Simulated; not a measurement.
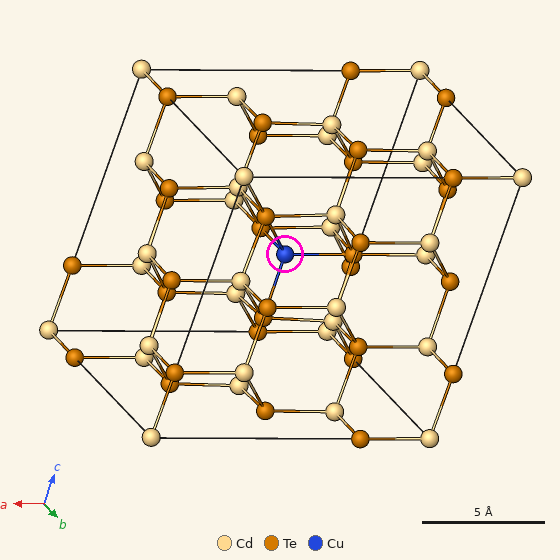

Structure drawing (ball-and-stick), viewed from a general direction. The wireframe shows the supercell. The host is CdTe, in a cell of 32 sites, and the cell carries a charge of +1. A ring marks the defect's site.

What imperfection does the supercell contain?

An interstitial copper atom. It is bonded to four Te in a tetrahedral arrangement at about 2.8 Å.

The calculation: DFT PBE, scalar-relativistic, plane waves, PAW, with plane waves up to 420 eV, Brillouin-zone sampling on a 2×2×2 mesh, Gaussian smearing of 0.01 eV, collinear spins.

Does the defective cell carry a moment?

No net moment.

The atoms were relaxed in the host's cell with DFT PBE, scalar-relativistic, plane waves, PAW.

Cost: the PBE relaxation behind this (33 atoms in its input) needed 15 min of wall time on 4 threads of Arm Neoverse V1, with a peak memory of 7.5 GiB. The machine was shared, and the program was a development build.
